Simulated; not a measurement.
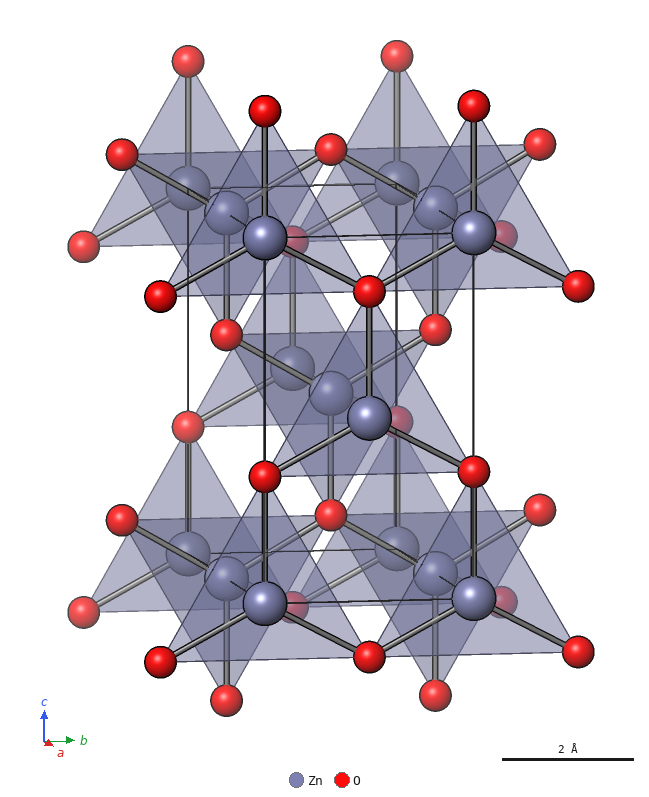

Polyhedral representation of a periodic structure, projected slightly off an axis. The edges of the conventional unit cell are marked. Some atoms of the next cells are drawn as well.

ZnO, space group Amm2 (No. 38), a = 6.17 Å, b = 3.27 Å, c = 5.66 Å, α = 90.00°, β = 90.00°, γ = 90.00°.

The calculation used an electronic-structure code, DFT PBE+D3(BJ), scalar-relativistic, plane waves, PAW, with plane waves up to 420 eV, k-points about 0.19 Å⁻¹ apart, Gaussian smearing of 0.05 eV, no spin polarisation.

> How large a gap does the method give, if there is one?

A semiconductor at this level, with a gap of 0.62 eV on the k-mesh (the true edges may lie between mesh points, so the gap can be somewhat smaller).

> Give the pressure and its sign.

The computed pressure is 0.3 GPa (compressed: it would expand). The stress isn't hydrostatic: its largest component is 2.8 GPa in size.

The model was built from a structure listed in the Materials Project. The cell was then strained or its atoms displaced on purpose. It was run through an electronic-structure code as a DFT input.

At this level of theory the cell isn't at rest (force components up to 0.8 eV/Å), so its distances can differ from those at equilibrium, the more so the softer the solid.

The PBE+D3(BJ) single point behind this (4 atoms in its input) took 7.8 s on one thread of AMD EPYC 9R45 (Zen 5), with a peak memory of 0.52 GiB. Launch command: `dft run input.yaml --threads 1 --pin off --max-ram 2560MiB --backend cpu --events-out ev --progress --plain --runs-dir out`. The host was shared with other jobs. The program was a development build.
